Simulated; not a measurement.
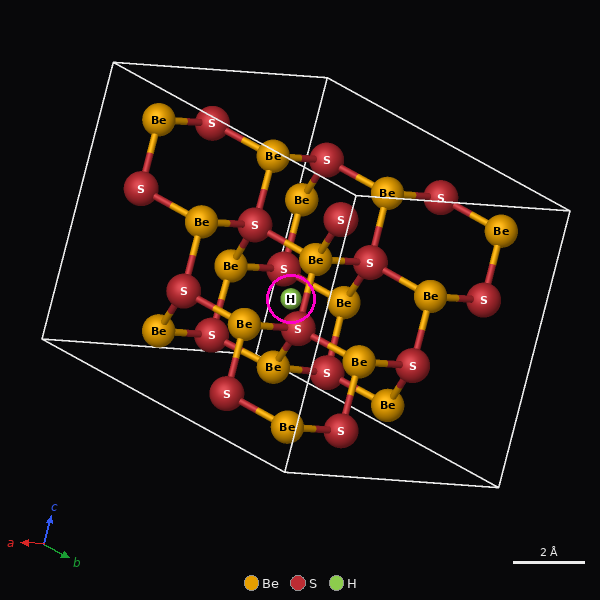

An orthographic ball-and-stick view of the structure, from a general direction. The wireframe shows the supercell. The host is BeS, in a cell of 32 sites, and the cell is neutral. A ring marks the defect's site.

> Name the defect and give its surroundings.

An interstitial hydrogen atom. It has no bonds drawn to it.

Computational set-up: unnamed code, DFT PBE, scalar-relativistic, plane waves, PAW, 420 eV cutoff, k-grid 2×2×2, Gaussian smearing of 0.01 eV, collinear spins.

> Does a spin moment come with the defect?

Yes, a net moment of 1.0 μB per cell in this solution.

The atoms were relaxed in the host's cell with DFT PBE, scalar-relativistic, plane waves, PAW.

The PBE relaxation behind this (33 atoms in its input) needed 30 s of wall time on 4 threads (processor not recorded). The program was a development build.
